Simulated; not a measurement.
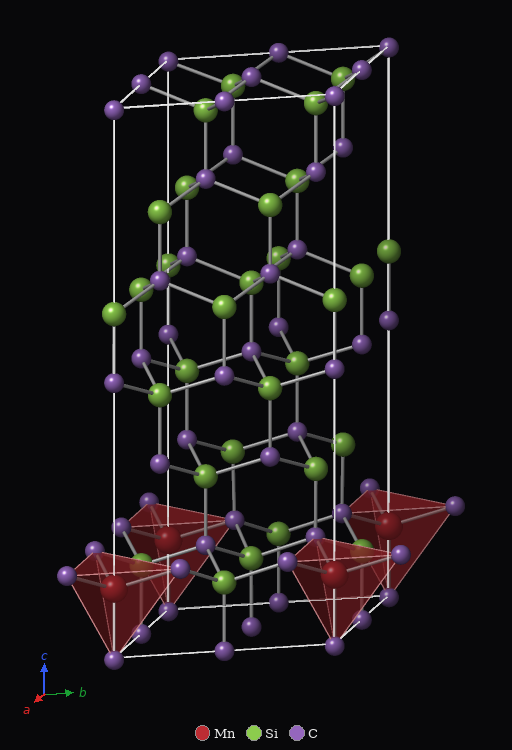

Structure drawing (polyhedral), viewed slightly off an axis. Atoms at the boundary of the simulation cell (the box) are drawn once for each face, edge or corner they touch. A few atoms beyond the faces are included.

Edges and angles: a = 6.19 Å, b = 6.19 Å, c = 15.17 Å, α = 90.00°, β = 90.00°, γ = 120.00°.

The composition is MnSi₂₃C₂₄.

What lies around Si?

Four C in a tetrahedral arrangement at about 1.9 Å.

What does the coordination shell of Mn look like?

Each Mn has four C in a tetrahedral arrangement at about 1.9 Å.

Describe the bonded network.

The bonds build a three-dimensional framework.

Provenance: a structure as deposited in the Crystallography Open Database, repeated into a supercell with a point defect put in. The atoms were relaxed in a fixed cell with DFT, PBE, plane-wave PAW, scalar-relativistic.

Cost: a run of the calculation behind this (48 atoms in its input) took 4.1 min of wall time on 4 threads of Intel Xeon 6975P-C (Granite Rapids), with a peak memory of 3.7 GiB. The host was shared with other jobs. The program was a development build.
